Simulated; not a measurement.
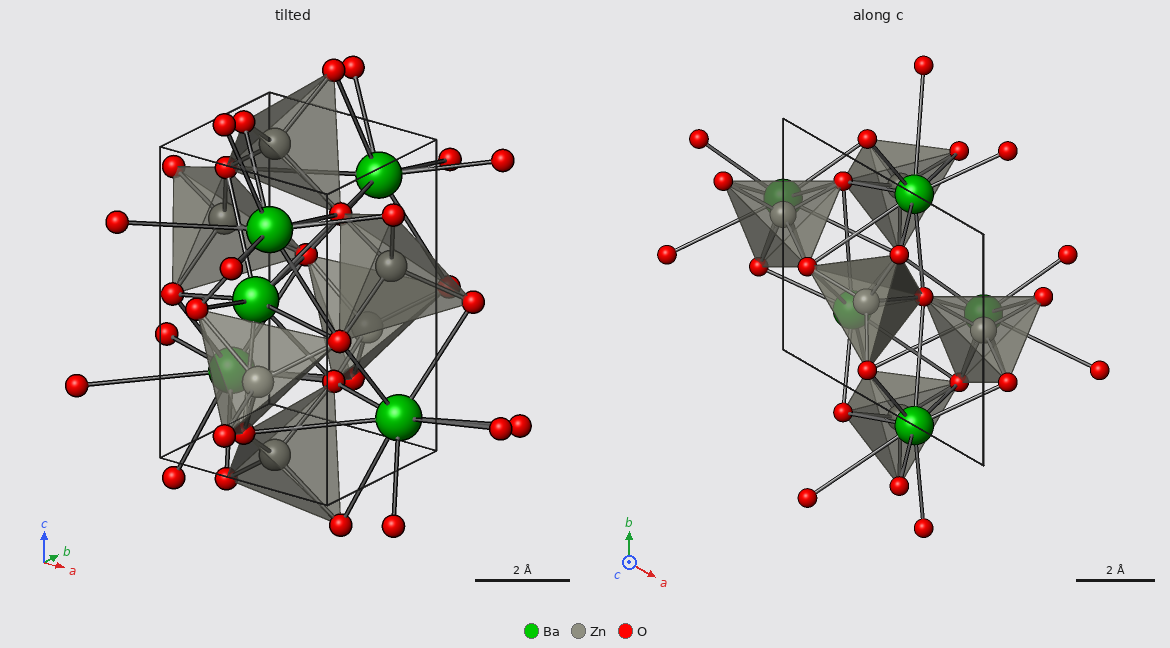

This polyhedral model is shown slightly off an axis and along the c axis. Atoms at the boundary of the conventional unit cell (the box) are drawn once for each face, edge or corner they touch. Some neighbours outside the box are added.

BaZnO2, space group P3_121 (No. 152), a = 5.935 Å, b = 5.935 Å, c = 6.790 Å, α = 90.00°, β = 90.00°, γ = 120.00°. The structure was taken from a structure as deposited in the Crystallography Open Database. Earlier steps of the study may have refined or changed the cell and positions. A calculation with the program used it as input.

This one geometry was computed with an electronic-structure code (DFT, plane waves, PAW) at four levels of theory: PBEsol, r2SCAN, PBE and PBE with spin-orbit coupling.

**Which level gives the highest pressure at this volume, and what does that say about its equilibrium volume?**

Highest: PBE (0.0 GPa) and PBE with spin-orbit coupling (0.0 GPa), which points to the largest equilibrium volume. Lowest, with the smallest volume: PBEsol (-4.2 GPa). Levels within 0.5 GPa of each other can't be told apart.

**How does the band gap change with the level of theory?**

PBEsol: a gap of 2.27 eV, indirect; PBE with spin-orbit coupling: a gap of 2.36 eV, indirect; PBE: a gap of 2.37 eV, indirect; r2SCAN: a gap of 2.81 eV, indirect.

**Collect the results in a table.**

| level | cutoff (eV) | k-mesh of the run's cell | gap (eV) | pressure (GPa) |
| --- | --- | --- | --- | --- |
| PBEsol | 420 | 6×6×4 | 2.27 | -4.2 |
| r2SCAN | 500 | 6×6×4 | 2.81 | -2.7 |
| PBE | 420 | 6×6×4 | 2.37 | 0.0 |
| PBE with spin-orbit coupling | 420 | 6×6×4 | 2.36 | 0.0 |

Gaps are taken on the k-mesh or band path of each run.

Wall time of the runs with 12 atoms in the input: PBE single point, 62 s; PBEsol single point, 65 s; r2SCAN single point, 1.7 min; PBE single point with spin-orbit coupling, 5.3 min. They ran on 2 threads (processor not recorded). Each time covers all that its run computed. The program was a development build.
